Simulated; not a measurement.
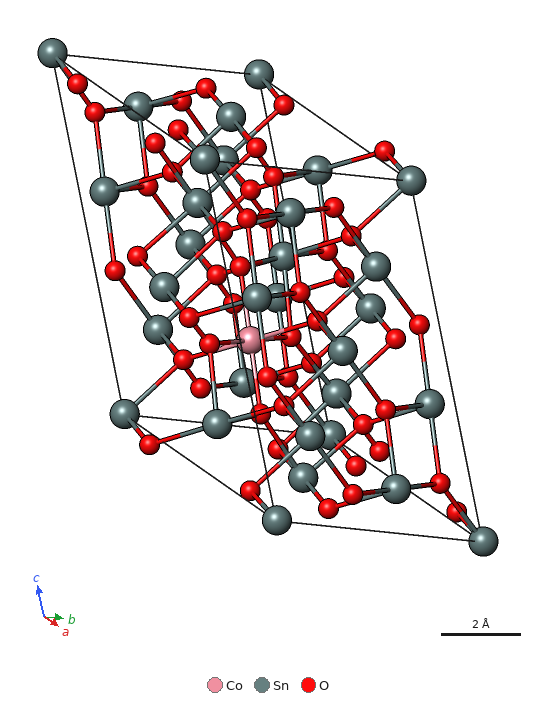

**Figure 1.** The input geometry (ball-and-stick view of the cell of the calculation, seen slightly off an axis). Near neighbours in the crystal (not all of them lie inside the picture): Co has 6 O at 1.93 to 2.08 Å; Sn has 6 O at 2.07 to 2.16 Å; O has 1 Co at 1.93 to 2.08 Å and 2 Sn at 2.07 to 2.16 Å; O has 3 Sn at 2.08 to 2.11 Å.

# Geometry relaxation, with input and output: CoSn15O32 (part 1 of 4)

- system: CoSn15O32 (defect cell, 48 atoms in the cell)
- method: DFT PBE, scalar-relativistic, plane waves, PAW, spin-polarised

The structure derives from a Materials Project entry. It belongs to a series of runs on one base structure; here: Co on a Sn site (a), charge +0, atoms relaxed at the host's cell, started again with a moment of 1 μB.

**What the program printed**
```
Engine: dft, aarch64-unknown-linux-gnu
Pseudopotentials: kind: paw
Pseudopotential: Co, paw, valence charge 17, recommended cutoff 420 eV (normal), Co.paw
Pseudopotential: Sn, paw, valence charge 14, recommended cutoff 420 eV (normal), Sn.paw
Pseudopotential: O, paw, valence charge 6, recommended cutoff 420 eV (normal), O.paw
Functional definition: PBE
  parameter kappa = 0.804
  parameter beta = 0.06672455060314922
  exchange = pbe_x(kappa = kappa, mu = beta*pi^2/3)
  correlation = pbe_c(beta = beta)
Crystal: 48 atoms, lattice volume = 603.703 Å³
Basis set: ecut = 420 eV, 11809 PW (Γ), exchange–correlation on 128×128×128 points (8 copies of the dense FFT grid, shifted against one another)
Bands: 258, of which v1, the nominal top of the filled ones, is band 210 counted from 1 (209 counted from 0)
Symmetry: 4 space group operations
Space group: C2/m (ITA 12), of the structure as read, at distance tolerance 8.5e-5 Å
Magnetic group: BNS 12.58 (UNI 65), of the structure as read, at distance tolerance 8.5e-5 Å
k-points: 4 of 8
Non-local potential: Co, projectors of the file, l = 0: 3, l = 1: 2, l = 2: 3, l = 3: 1
Non-local potential: Sn, projectors of the file, l = 0: 2, l = 1: 2, l = 2: 2, l = 3: 2
Non-local potential: O, projectors of the file, l = 0: 2, l = 1: 2, l = 2: 1
PAW form: soft (Blöchl's): semilocal exchange-correlation on the pseudo side does not see the compensation charge
PAW one-centre angular grid: Co, 590 points (default); XC on 64 Gauss nodes
PAW one-centre angular grid: Sn, 590 points (default); XC on 64 Gauss nodes
PAW one-centre angular grid: O, 110 points (default); XC on 64 Gauss nodes
Initial density: superposition of atomic densities (chi_scale 0.1, normalization cell, long waves kept (reshape's long-wave potential 0.03 eV rms))
Starting moments: Σ|m| = 1 μB on 1 of 48 sites
Initial wavefunctions: pseudopotential atomic-orbital guess
Functional: x = pbe(κ = 0.804, μ = 0.2195149727645171), c = pbe(β = 0.06672455060314922)
SCF iter   1: F=—  HF=-113648.039406 eV  |F-HF|=—  |Δ(HF+E_count)|=         —  Δρ=4.48e-2 (↑4.42e-2 ↓4.48e-2)  dr2=3.50e1  dr2_m=1.51e-1  M=1.000 μB ∫|m|=1.319 μB  β_m=0.30  ethr=3.10e-3  ⟨swp⟩=5.0  Hψ=7497  notcnv=0  defer=114
Mixer restart at iter 1: flushing history
preconditioner: auto → Resta (q_TF=auto, 2.567 Å⁻¹)  ε∞=3.6  [insulator: Δε(μ)=0.014 eV  Ē_g=18.932 eV  σ=0.010 eV  W_gap=0.67  n_scr=168 (ndim 8)  ℏωp=30.6 eV  f_vac=0.000  D(μ)=46.22/eV (n_scr^D=534)  ε∞_Penn≈3.6]
spin=Collinear: Resta preconditioning applied to the charge; magnetization (m = ρ↑ − ρ↓) channel mixes plain (no charge-response kernel on spin).
SCF iter   2: F=—  HF=-113644.214149 eV  |F-HF|=—  |Δ(HF+E_count)|=    3.83e0  Δρ=2.79e-2 (↑2.77e-2 ↓2.79e-2)  dr2=1.07e1  dr2_m=1.26e-1  M=1.000 μB ∫|m|=1.249 μB  β_m=0.45  ethr=3.10e-3  ⟨swp⟩=2.5  Hψ=4116  notcnv=0  defer=328
SCF iter   3: F=—  HF=-113642.243247 eV  |F-HF|=—  |Δ(HF+E_count)|=    1.97e0  Δρ=1.63e-2 (↑1.44e-2 ↓1.63e-2)  dr2=3.77e0  dr2_m=2.42e-2  M=1.000 μB ∫|m|=1.287 μB  β_m=0.45  ethr=2.55e-3  ⟨swp⟩=2.0  Hψ=4034  notcnv=0  defer=328
SCF iter   4: F=—  HF=-113641.992085 eV  |F-HF|=—  |Δ(HF+E_count)|=   2.51e-1  Δρ=5.84e-3 (↑5.84e-3 ↓5.38e-3)  dr2=4.27e-1  dr2_m=3.18e-3  M=1.000 μB ∫|m|=1.227 μB  β_m=0.50  ethr=9.01e-4  ⟨swp⟩=3.0  Hψ=3896  notcnv=0  defer=333
SCF iter   5: F=—  HF=-113642.018464 eV  |F-HF|=—  |Δ(HF+E_count)|=   2.64e-2  Δρ=2.06e-3 (↑2.06e-3 ↓1.78e-3)  dr2=6.22e-2  dr2_m=1.35e-3  M=1.000 μB ∫|m|=1.227 μB  β_m=0.70  ethr=1.02e-4  ⟨swp⟩=2.0  Hψ=4099  notcnv=0  defer=341
SCF iter   6: F=—  HF=-113642.051655 eV  |F-HF|=—  |Δ(HF+E_count)|=         —  Δρ=1.04e-3 (↑8.82e-4 ↓1.04e-3)  dr2=1.96e-2  dr2_m=2.09e-4  M=1.000 μB ∫|m|=1.219 μB  β_m=0.70  ethr=1.48e-5  ⟨swp⟩=2.6  Hψ=3792  notcnv=0  defer=341
Mixer restart at iter 6: flushing history
SCF iter   7: F=—  HF=-113642.054957 eV  |F-HF|=—  |Δ(HF+E_count)|=   3.30e-3  Δρ=1.29e-3 (↑9.19e-4 ↓1.29e-3)  dr2=2.38e-2  dr2_m=1.07e-3  M=1.000 μB ∫|m|=1.217 μB  β_m=0.54  ethr=4.68e-6  ⟨swp⟩=2.6  Hψ=3197  notcnv=0  defer=341
SCF iter   8: F=—  HF=-113642.050958 eV  |F-HF|=—  |Δ(HF+E_count)|=   4.00e-3  Δρ=2.29e-4 (↑2.29e-4 ↓2.09e-4)  dr2=7.07e-4  dr2_m=1.04e-4  M=1.000 μB ∫|m|=1.217 μB  β_m=0.74  ethr=4.68e-6  ⟨swp⟩=2.0  Hψ=3234  notcnv=0  defer=341
SCF iter   9: F=—  HF=-113642.633052 eV  |F-HF|=—  |Δ(HF+E_count)|=         —  Δρ=3.04e-2 (↑3.04e-2 ↓3.00e-2)  dr2=5.62e-1  dr2_m=4.74e0  M=3.000 μB ∫|m|=3.066 μB  β_m=1.00  ethr=1.69e-7  ⟨swp⟩=2.0  Hψ=3818  notcnv=0  defer=341
Mixer restart at iter 9: flushing history
SCF iter  10: F=—  HF=-113642.753118 eV  |F-HF|=—  |Δ(HF+E_count)|=   1.20e-1  Δρ=3.17e-2 (↑2.97e-2 ↓3.17e-2)  dr2=3.88e0  dr2_m=4.27e0  M=1.000 μB ∫|m|=1.372 μB  β_m=0.74  ethr=1.19e-5  ⟨swp⟩=4.5  Hψ=4767  notcnv=0  defer=341
SCF iter  11: F=—  HF=-113643.724278 eV  |F-HF|=—  |Δ(HF+E_count)|=   9.71e-1  Δρ=2.88e-2 (↑2.64e-2 ↓2.88e-2)  dr2=8.14e0  dr2_m=2.23e0  M=3.000 μB ∫|m|=3.077 μB  β_m=0.57  ethr=1.19e-5  ⟨swp⟩=5.0  Hψ=6046  notcnv=0  defer=342
SCF iter  12: F=—  HF=-113642.106114 eV  |F-HF|=—  |Δ(HF+E_count)|=    1.62e0  Δρ=1.62e-2 (↑1.62e-2 ↓1.44e-2)  dr2=2.23e-1  dr2_m=1.18e0  M=1.000 μB ∫|m|=1.311 μB  β_m=0.78  ethr=1.19e-5  ⟨swp⟩=4.6  Hψ=5258  notcnv=0  defer=342
SCF iter  13: F=—  HF=-113642.291097 eV  |F-HF|=—  |Δ(HF+E_count)|=   1.85e-1  Δρ=1.26e-2 (↑8.20e-3 ↓1.26e-2)  dr2=1.51e0  dr2_m=2.73e-1  M=1.000 μB ∫|m|=1.264 μB  β_m=0.70  ethr=1.19e-5  ⟨swp⟩=3.0  Hψ=4173  notcnv=0  defer=341
SCF iter  14: F=—  HF=-113642.061577 eV  |F-HF|=—  |Δ(HF+E_count)|=   2.30e-1  Δρ=4.96e-3 (↑4.96e-3 ↓2.42e-3)  dr2=5.82e-2  dr2_m=6.39e-2  M=1.000 μB ∫|m|=1.244 μB  β_m=0.60  ethr=1.19e-5  ⟨swp⟩=4.2  Hψ=4472  notcnv=0  defer=341
SCF iter  15: F=—  HF=-113642.054254 eV  |F-HF|=—  |Δ(HF+E_count)|=   7.32e-3  Δρ=3.86e-3 (↑3.86e-3 ↓3.73e-3)  dr2=3.59e-3  dr2_m=7.63e-2  M=1.000 μB ∫|m|=1.241 μB  β_m=0.15  ethr=1.19e-5  ⟨swp⟩=3.0  Hψ=4038  notcnv=0  defer=341
SCF iter  16: F=—  HF=-113642.052624 eV  |F-HF|=—  |Δ(HF+E_count)|=   1.63e-3  Δρ=1.75e-3 (↑1.73e-3 ↓1.75e-3)  dr2=2.12e-3  dr2_m=1.58e-2  M=1.000 μB ∫|m|=1.226 μB  β_m=0.60  ethr=8.56e-7  ⟨swp⟩=2.0  Hψ=3865  notcnv=0  defer=341
SCF iter  17: F=—  HF=-113642.054059 eV  |F-HF|=—  |Δ(HF+E_count)|=   1.44e-3  Δρ=4.99e-3 (↑4.99e-3 ↓4.71e-3)  dr2=8.44e-3  dr2_m=1.21e-1  M=1.000 μB ∫|m|=1.197 μB  β_m=0.56  ethr=5.05e-7  ⟨swp⟩=3.0  Hψ=4850  notcnv=0  defer=341  recentre
SCF iter  18: F=—  HF=-113642.051984 eV  |F-HF|=—  |Δ(HF+E_count)|=   2.08e-3  Δρ=6.08e-4 (↑6.08e-4 ↓4.93e-4)  dr2=3.29e-4  dr2_m=1.53e-3  M=1.000 μB ∫|m|=1.210 μB  β_m=0.67  ethr=5.05e-7  ⟨swp⟩=3.0  Hψ=4107  notcnv=0  defer=341
SCF iter  19: F=—  HF=-113642.051982 eV  |F-HF|=—  |Δ(HF+E_count)|=   2.39e-6  Δρ=6.32e-4 (↑6.32e-4 ↓6.12e-4)  dr2=2.27e-4  dr2_m=2.00e-3  M=1.000 μB ∫|m|=1.210 μB  β_m=0.69  ethr=7.86e-8  ⟨swp⟩=2.0  Hψ=3744  notcnv=0  defer=341
SCF iter  20: F=—  HF=-113642.051893 eV  |F-HF|=—  |Δ(HF+E_count)|=   8.85e-5  Δρ=6.07e-5 (↑6.07e-5 ↓5.71e-5)  dr2=1.62e-5  dr2_m=1.49e-5  M=1.000 μB ∫|m|=1.214 μB  β_m=0.78  ethr=5.41e-8  ⟨swp⟩=2.0  Hψ=3761  notcnv=0  defer=341
SCF iter  21: F=—  HF=-113642.051891 eV  |F-HF|=—  |Δ(HF+E_count)|=         —  Δρ=1.98e-5 (↑7.61e-6 ↓1.98e-5)  dr2=1.87e-6  dr2_m=6.47e-7  M=1.000 μB ∫|m|=1.214 μB  ethr=3.87e-9  ⟨swp⟩=2.0  Hψ=3740  notcnv=0  defer=341
Mixer restart at iter 21: flushing history
SCF iter  22: F=—  HF=-113642.051926 eV  |F-HF|=—  |Δ(HF+E_count)|=         —  Δρ=3.95e-4 (↑2.40e-4 ↓3.95e-4)  dr2=1.69e-3  dr2_m=4.90e-5  M=1.000 μB ∫|m|=1.215 μB  β_m=0.78  ethr=1.69e-7  ⟨swp⟩=4.4  Hψ=4256  notcnv=0  defer=341
SCF iter  23: F=—  HF=-113642.052385 eV  |F-HF|=—  |Δ(HF+E_count)|=   4.59e-4  Δρ=6.34e-4 (↑5.16e-4 ↓6.34e-4)  dr2=5.20e-3  dr2_m=3.85e-5  M=1.000 μB ∫|m|=1.215 μB  β_m=0.51  ethr=1.69e-7  ⟨swp⟩=3.0  Hψ=4131  notcnv=0  defer=341  recentre
SCF iter  24: F=—  HF=-113642.051855 eV  |F-HF|=—  |Δ(HF+E_count)|=   5.30e-4  Δρ=8.56e-5 (↑4.44e-5 ↓8.56e-5)  dr2=7.73e-5  dr2_m=6.84e-6  M=1.000 μB ∫|m|=1.215 μB  β_m=0.72  ethr=1.69e-7  ⟨swp⟩=3.0  Hψ=3798  notcnv=0  defer=341
SCF iter  25: F=—  HF=-113642.051892 eV  |F-HF|=—  |Δ(HF+E_count)|=   3.73e-5  Δρ=4.69e-5 (↑4.28e-5 ↓4.69e-5)  dr2=4.29e-5  dr2_m=2.16e-7  M=1.000 μB ∫|m|=1.215 μB  β_m=0.58  ethr=1.85e-8  ⟨swp⟩=2.0  Hψ=3761  notcnv=0  defer=341
SCF iter  26: F=—  HF=-113642.051891 eV  |F-HF|=—  |Δ(HF+E_count)|=   1.51e-6  Δρ=2.40e-5 (↑1.07e-5 ↓2.40e-5)  dr2=6.25e-6  dr2_m=2.89e-7  M=1.000 μB ∫|m|=1.215 μB  β_m=0.79  ethr=1.02e-8  ⟨swp⟩=2.0  Hψ=3240  notcnv=0  defer=341
SCF iter  27: F=-113642.051890 eV  HF=-113642.051891 eV  |F-HF|=1.50e-6  |Δ(HF+E_count)|=   2.86e-7  Δρ=1.05e-5 (↑8.42e-6 ↓1.05e-5)  dr2=1.81e-6  dr2_m=1.46e-8  M=1.000 μB ∫|m|=1.215 μB  ethr=1.49e-9  ⟨swp⟩=16.9  Hψ=19317  notcnv=0
SCF 1 converged in 27 iterations: F = -113642.051890 eV  dr2 = 1.81e-6
  greatest PAW one-centre occupation: 1.001 electrons in one spin orbital (limit 2), on the Co atom at site 0 (counted from 0), in its partial waves of l = 0
relax step   1: F+E_penalty+E_count = -113642.05188950 eV  Δ(F+E_penalty+E_count) = +0.000e0 eV  max|allowed force component| = 8.365e-1 eV/Å  Δτ_max = 0.0000 Å  (27 SCF iters, dr2 threshold 1.56e-5 eV, accepted)
Initial density: handed on by an earlier stage of this run
Starting moments: Σ|m| = 1 μB on 1 of 48 sites; this step starts from the density that it was given
Initial wavefunctions: those handed on with the density
iter 1 solved again at ethr=8.81e-6 eV; its pass at ethr=3.10e-3 eV (dr2=3.69e-2 eV) is discarded
SCF iter   1: F=—  HF=-113642.184287 eV  |F-HF|=—  |Δ(HF+E_count)|=         —  Δρ=2.19e-3 (↑1.97e-3 ↓2.19e-3)  dr2=3.67e-2  dr2_m=2.93e-3  M=1.000 μB ∫|m|=1.203 μB  β_m=0.65  ethr=8.81e-6  ⟨swp⟩=2.0  Hψ=6094  notcnv=0  defer=341
preconditioner: auto → Resta (q_TF=auto, 2.567 Å⁻¹)  ε∞=3.7  [insulator: Δε(μ)=0.310 eV  Ē_g=18.544 eV  σ=0.010 eV  W_gap=1.00  n_scr=168 (ndim 8)  ℏωp=30.6 eV  f_vac=0.040  D(μ)=0.00/eV (n_scr^D=0)  ε∞_Penn≈3.7]
spin=Collinear: Resta preconditioning applied to the charge; magnetization (m = ρ↑ − ρ↓) channel mixes plain (no charge-response kernel on spin).
SCF iter   2: F=—  HF=-113642.175783 eV  |F-HF|=—  |Δ(HF+E_count)|=   8.50e-3  Δρ=8.93e-4 (↑8.93e-4 ↓7.15e-4)  dr2=6.43e-3  dr2_m=4.00e-4  M=1.000 μB ∫|m|=1.201 μB  β_m=0.53  ethr=8.76e-6  ⟨swp⟩=2.0  Hψ=3787  notcnv=0  defer=341
SCF iter   3: F=—  HF=-113642.175812 eV  |F-HF|=—  |Δ(HF+E_count)|=   2.92e-5  Δρ=5.19e-4 (↑3.77e-4 ↓5.19e-4)  dr2=1.98e-3  dr2_m=2.88e-4  M=1.000 μB ∫|m|=1.200 μB  β_m=0.59  ethr=1.53e-6  ⟨swp⟩=2.0  Hψ=3787  notcnv=0  defer=341
SCF iter   4: F=—  HF=-113642.175920 eV  |F-HF|=—  |Δ(HF+E_count)|=   1.08e-4  Δρ=1.61e-4 (↑1.61e-4 ↓1.49e-4)  dr2=4.91e-4  dr2_m=1.40e-5  M=1.000 μB ∫|m|=1.198 μB  β_m=0.63  ethr=4.74e-7  ⟨swp⟩=2.0  Hψ=3575  notcnv=0  defer=341
SCF iter   5: F=—  HF=-113642.175996 eV  |F-HF|=—  |Δ(HF+E_count)|=   7.55e-5  Δρ=1.11e-4 (↑7.10e-5 ↓1.11e-4)  dr2=1.83e-4  dr2_m=7.72e-6  M=1.000 μB ∫|m|=1.197 μB  β_m=0.62  ethr=1.17e-7  ⟨swp⟩=2.1  Hψ=2973  notcnv=0  defer=341
SCF iter   6: F=—  HF=-113642.176010 eV  |F-HF|=—  |Δ(HF+E_count)|=   1.42e-5  Δρ=3.86e-5 (↑3.59e-5 ↓3.86e-5)  dr2=1.97e-5  dr2_m=3.88e-6  M=1.000 μB ∫|m|=1.197 μB  β_m=0.75  ethr=4.37e-8  ⟨swp⟩=2.0  Hψ=3761  notcnv=0  defer=341
SCF iter   7: F=—  HF=-113642.176013 eV  |F-HF|=—  |Δ(HF+E_count)|=   3.37e-6  Δρ=6.17e-5 (↑4.85e-5 ↓6.17e-5)  dr2=5.44e-5  dr2_m=5.64e-7  M=1.000 μB ∫|m|=1.197 μB  β_m=0.81  ethr=4.69e-9  ⟨swp⟩=2.0  Hψ=3740  notcnv=0  defer=341
SCF iter   8: F=-113642.176004 eV  HF=-113642.176011 eV  |F-HF|=6.76e-6  |Δ(HF+E_count)|=   2.65e-6  Δρ=2.35e-5 (↑1.68e-5 ↓2.35e-5)  dr2=8.23e-6  dr2_m=1.58e-7  M=1.000 μB ∫|m|=1.197 μB  ethr=4.69e-9  ⟨swp⟩=17.0  Hψ=19382  notcnv=0
SCF 2 converged in 8 iterations: F = -113642.176004 eV  dr2 = 8.23e-6
[... from here on the iterations of each SCF are left out, up to the last one ...]
relax step   2: F+E_penalty+E_count = -113642.17600389 eV  Δ(F+E_penalty+E_count) = -1.241e-1 eV  max|allowed force component| = 5.937e-1 eV/Å  Δτ_max = 0.0495 Å  (8 SCF iters, dr2 threshold 4.37e-5 eV, accepted)
[... from here on the SCF iterations and repeated set-up lines of each step are left out, up to the last step ...]
SCF 3 converged in 9 iterations: F = -113642.268214 eV  dr2 = 1.20e-5
relax step   3: F+E_penalty+E_count = -113642.26821395 eV  Δ(F+E_penalty+E_count) = -9.221e-2 eV  max|allowed force component| = 2.397e-1 eV/Å  Δτ_max = 0.1236 Å  (9 SCF iters, dr2 threshold 2.20e-5 eV, accepted)
SCF 4 converged in 8 iterations: F = -113642.283370 eV  dr2 = 7.39e-6
relax step   4: F+E_penalty+E_count = -113642.28337003 eV  Δ(F+E_penalty+E_count) = -1.516e-2 eV  max|allowed force component| = 1.863e-2 eV/Å  Δτ_max = 0.0241 Å  (8 SCF iters, dr2 threshold 9.37e-6 eV, accepted)
iter 1 solved again at ethr=2.61e-10 eV; its pass at ethr=3.10e-3 eV (dr2=1.09e-6 eV) is discarded
SCF iter   1: F=—  HF=-113642.283376 eV  |F-HF|=—  |Δ(HF+E_count)|=         —  Δρ=8.63e-6 (↑8.63e-6 ↓7.00e-6)  dr2=1.09e-6  dr2_m=1.78e-8  M=1.000 μB ∫|m|=1.197 μB  β_m=0.65  ethr=2.61e-10  ⟨swp⟩=1.0  Hψ=4816  notcnv=0
preconditioner: auto → Resta (q_TF=auto, 2.567 Å⁻¹)  ε∞=3.7  [insulator: Δε(μ)=0.398 eV  Ē_g=18.535 eV  σ=0.010 eV  W_gap=1.00  n_scr=168 (ndim 8)  ℏωp=30.6 eV  f_vac=0.039  D(μ)=0.00/eV (n_scr^D=0)  ε∞_Penn≈3.7]
spin=Collinear: Resta preconditioning applied to the charge; magnetization (m = ρ↑ − ρ↓) channel mixes plain (no charge-response kernel on spin).
SCF iter   2: F=—  HF=-113642.283376 eV  |F-HF|=—  |Δ(HF+E_count)|=   9.04e-8  Δρ=5.94e-6 (↑4.88e-6 ↓5.94e-6)  dr2=6.49e-7  dr2_m=6.09e-9  M=1.000 μB ∫|m|=1.197 μB  β_m=0.37  ethr=2.61e-10  ⟨swp⟩=2.0  Hψ=3740  notcnv=0
SCF iter   3: F=—  HF=-113642.283376 eV  |F-HF|=—  |Δ(HF+E_count)|=   1.44e-7  Δρ=1.73e-6 (↑1.73e-6 ↓1.22e-6)  dr2=3.91e-8  dr2_m=2.48e-9  M=1.000 μB ∫|m|=1.197 μB  β_m=0.62  ethr=1.55e-10  ⟨swp⟩=2.0  Hψ=2963  notcnv=0
SCF iter   4: F=—  HF=-113642.283376 eV  |F-HF|=—  |Δ(HF+E_count)|=   4.67e-8  Δρ=3.17e-6 (↑1.74e-6 ↓3.17e-6)  dr2=1.43e-7  dr2_m=4.21e-9  M=1.000 μB ∫|m|=1.197 μB  β_m=0.51  ethr=9.33e-12  ⟨swp⟩=2.0  Hψ=3740  notcnv=0
SCF iter   5: F=-113642.283376 eV  HF=-113642.283376 eV  |F-HF|=7.04e-9  |Δ(HF+E_count)|=   1.31e-8  Δρ=6.88e-7 (↑3.07e-7 ↓6.88e-7)  dr2=8.08e-9  dr2_m=5.00e-10  M=1.000 μB ∫|m|=1.197 μB  ethr=9.33e-12  ⟨swp⟩=6.0  Hψ=11405  notcnv=0
SCF 5 converged in 5 iterations: F = -113642.283376 eV  dr2 = 8.08e-9
relax step   5: F+E_penalty+E_count = -113642.28337570 eV  Δ(F+E_penalty+E_count) = -5.671e-6 eV  max|allowed force component| = 1.852e-2 eV/Å  Δτ_max = 0.0000 Å  (5 SCF iters, accepted)
```

A run of the PBE relaxation behind this (48 atoms in its input) took 6.5 min (wall time) on 4 threads of Arm Neoverse V1, with a peak memory of 3.6 GiB. Command: `dft run input.yaml --threads 4 --pin off --max-ram 6144MiB --backend cpu --events-out ev --progress --plain --runs-dir out`. The machine was shared, so the time is rough. The program was a development build.
